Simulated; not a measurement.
A periodic structure is given below.

```yaml
crystal:
  lattice:
    - [3.62090, 0.00000, 0.00000]
    - [-1.81045, 3.13579, 0.00000]
    - [0.00000, 0.00000, 13.21579]
  atoms:
    - { symbol: In, position: [0.66667, 0.33333, 0.83333] }
    - { symbol: Hg, position: [0.00000, 0.00000, 0.00000] }
    - { symbol: In, position: [0.33333, 0.66667, 0.16667] }
    - { symbol: Hg, position: [0.66667, 0.33333, 0.33333] }
    - { symbol: In, position: [0.00000, 0.00000, 0.50000] }
    - { symbol: Hg, position: [0.33333, 0.66667, 0.66667] }
```

Question: What does this file describe?

Answer: The formula is InHg. The lattice is rhombohedral (trigonal R) and the space group R-3m (No. 166). With Z = 3, the cell contains 3 In, 3 Hg. Each In atom has six Hg at 3.04 Å around it. The neighbours of Hg are six In at 3.04 Å. The bonds build a three-dimensional framework.

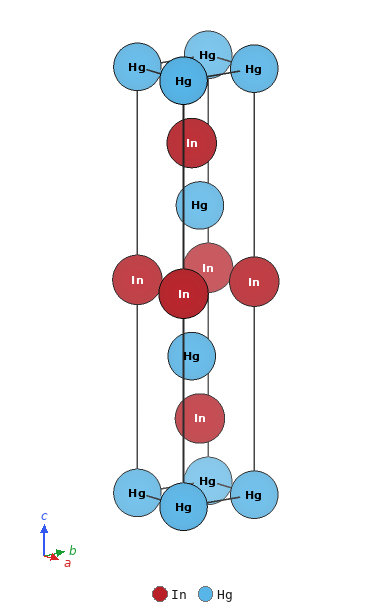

Drawn in the spheres-only manner and seen slightly off an axis. The wireframe shows the conventional unit cell. Colours: indium red, mercury blue.

It derives from a structure listed in the Materials Project. The cell was then strained or its atoms displaced on purpose. The program was used for an electronic-structure calculation on it.

Time and hardware: the run behind this (2 atoms in its input) took 29 s (wall time) on one thread (processor not recorded). The program was a development build.
